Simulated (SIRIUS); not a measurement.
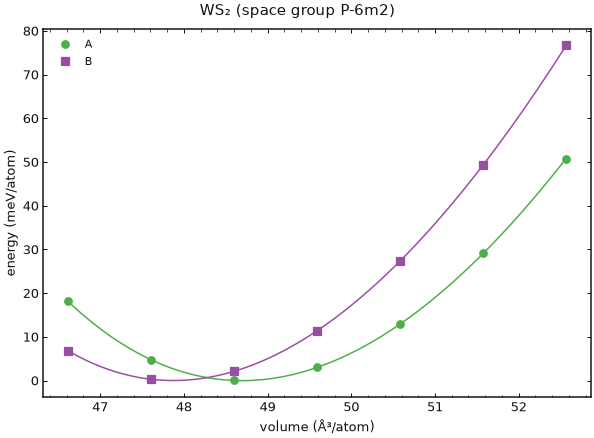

The plot gives the computed energy against volume, with one curve for each functional, for WS₂ (space group P-6m2). The labels are replaced by letters. In alphabetical order the cases are: LDA; PBEsol.

Calculation (SIRIUS 7.12.0): all-electron LAPW DFT, no spin polarisation; energies at scaled volumes of the given cell, shape and fractions fixed, counted from the fit's minimum, third-order Birch-Murnaghan fit. All runs: no spin polarisation.

```tsv
setting	value
k mesh	10×10×2
occupations	Fermi–Dirac
smearing width	0.05 eV
potentials	all electron FP LAPW
```

> Which letter stands for which functional?

A: PBEsol; B: LDA.

Caveats: the atomic fractions, and in a volume scan the shape, are frozen while scaling, which makes layered, chain and framework solids too stiff.

Timing: of two timed runs behind this (inputs of 3 atoms), the shorter took 73 min of wall time and the longer 85 min, on 2 threads of Intel Xeon at 2.5 GHz (Skylake/Cascade Lake). The hosts were shared, so the times are rough.
